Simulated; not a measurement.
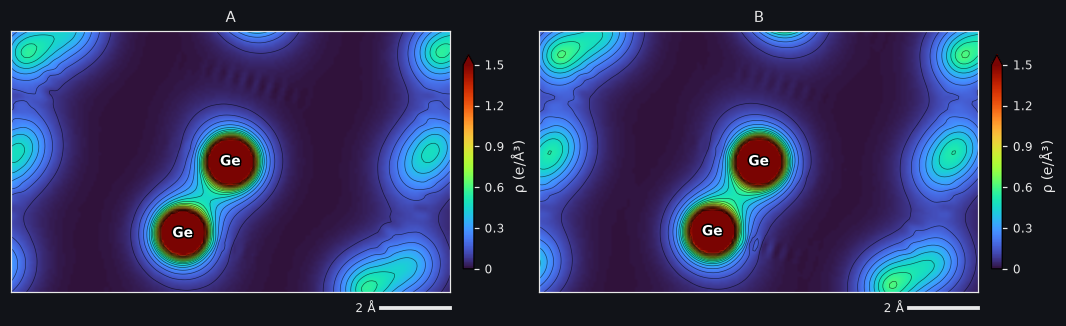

Ge. The valence electron density of two cells that differ in size, on the (111) plane of each (indices in the axes of the calculation cell), at one length scale and on one colour scale; one has 38.3 and the other 41.4 Å³ an atom.

Computed with Kohn-Sham DFT of a periodic cell, PBEsol, built-in PAW.

The larger cell:

```
Ge
1.0
     4.12984    0.00000    0.00000
    -2.06492    3.57655    0.00000
     0.00000    0.00000   11.20897
Ge
4
Direct
  0.66667 0.33333 0.41485
  0.33333 0.66667 0.91485
  0.00000 0.00000 0.47745
  0.00000 0.00000 0.97745
```

The smaller cell: a = 4.023 Å, b = 4.023 Å, c = 10.920 Å, α = 90.00°, β = 90.00°, γ = 120.00°.

Which is the denser cell? Describe the effect of the change.

Answer. Panel B is the smaller cell, by 8 % in volume. From the larger cell to the smaller, the shortest Ge–Ge contact goes from 2.49 to 2.42 Å, and the density at its midpoint from 0.47 to 0.52 e/Å³; the pressure goes from −2.8 to −1.0 GPa; the Kohn–Sham gap goes from 0.35 eV to 0.68 eV.

Cost: of two timed runs behind this (PBEsol single point; inputs of 4 atoms), the shorter took 6.2 s of wall time and the longer 6.3 s, on one thread of Intel Xeon at 2.3 GHz. The hosts were shared with other jobs. The program was a development build.
